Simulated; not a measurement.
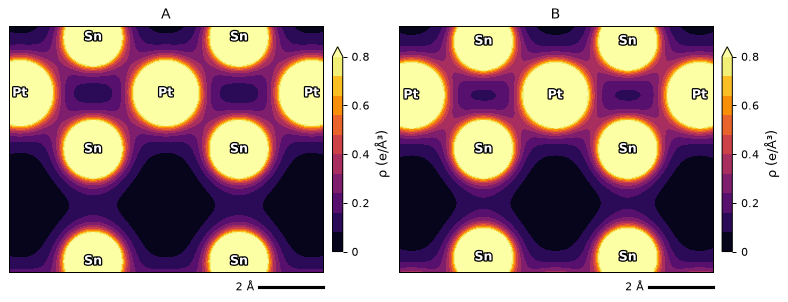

Sn2Pt. The valence pseudo-density of two cells that differ in size and shape, on the (101̄) plane of each (indices in the axes of the calculation cell), at one length scale and on one colour scale: A has 24.2 Å³ an atom and B 23.0.

Theory: DFT PBEsol, scalar-relativistic, plane waves, PAW.

In a PAW calculation such maps are meaningful between the atoms, not at the nuclei.

The larger cell:

```yaml
crystal:
  lattice:
    - [0.00000, 3.51855, 2.93307]
    - [3.51855, 0.00000, 2.93307]
    - [3.51855, 3.51855, 0.00000]
  atoms:
    - { symbol: Sn, position: [0.25000, 0.25000, 0.25000] }
    - { symbol: Sn, position: [0.75000, 0.75000, 0.75000] }
    - { symbol: Pt, position: [0.00000, 0.00000, 0.00000] }
```

The smaller cell: a = 4.529 Å, b = 4.529 Å, c = 4.795 Å, α = 58.04°, β = 58.04°, γ = 63.92°.

> What changes from the larger cell to the smaller?

From the larger cell to the smaller, Sn–Pt goes from 2.89 to 2.83 Å, and the density at its midpoint from 0.31 to 0.34 e/Å³; the pressure goes from −6 to −2.5 GPa.

Of two timed runs behind this (PBEsol single point; inputs of 3 atoms), the shorter needed 39 s of wall time and the longer 40 s, on one thread of Arm Neoverse N1. The hosts were shared with other jobs. The program was a development build.
